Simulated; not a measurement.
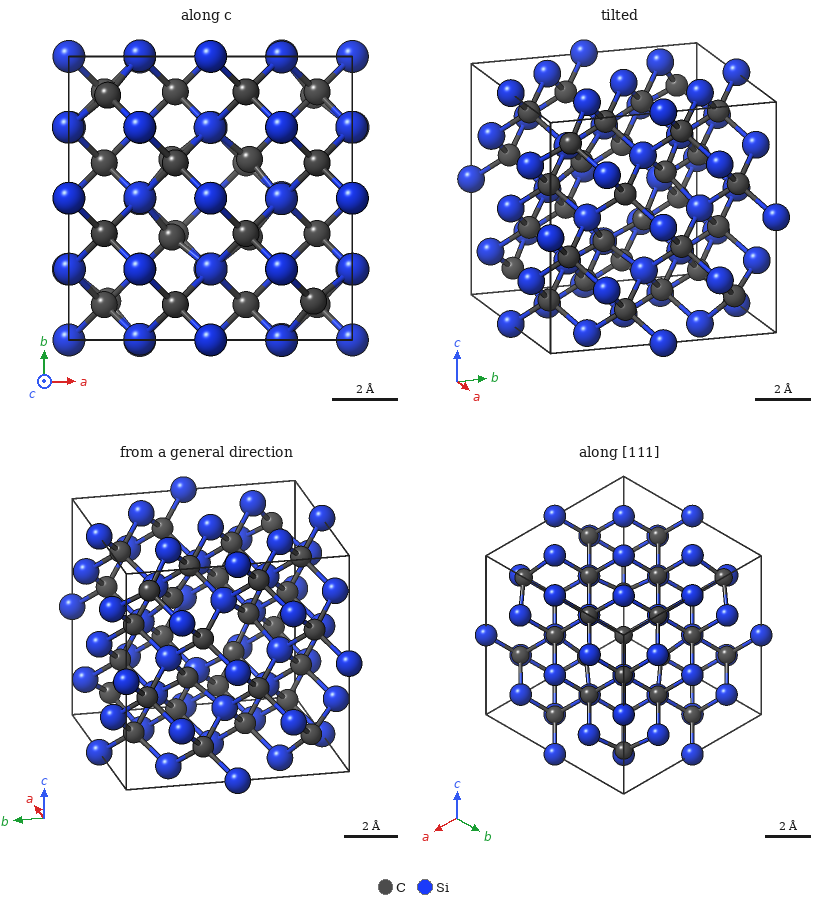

Ball-and-stick representation of a periodic structure, projected along the c axis, slightly off an axis, from a general direction and along [111]. The drawn cell (a repeat of the simulation cell) is outlined; an atom on or near a face, edge or corner is repeated at each equivalent position.

Connected in the drawing: C–Si up to 2.17 Å (cut-off distances).

The composition is Si₁₅C₁₆.

How many neighbours does Si have, and of what kind?

Answer. Each Si has four C in a tetrahedral arrangement at about 1.9 Å.

What is the topology of the bonding, in broad terms?

Answer. The bonds build a three-dimensional framework.

Starting structure: a structure listed in the Materials Project, repeated into a supercell with a point defect put in. The atoms were relaxed in a fixed cell with DFT PBE, scalar-relativistic, plane waves, PAW.

Timing: the PBE relaxation behind this (31 atoms in its input) took 1.8 min (wall time) on 8 threads of Arm Neoverse N1, with a peak memory of 1.4 GiB. The host was shared with other jobs. The program was a development build.
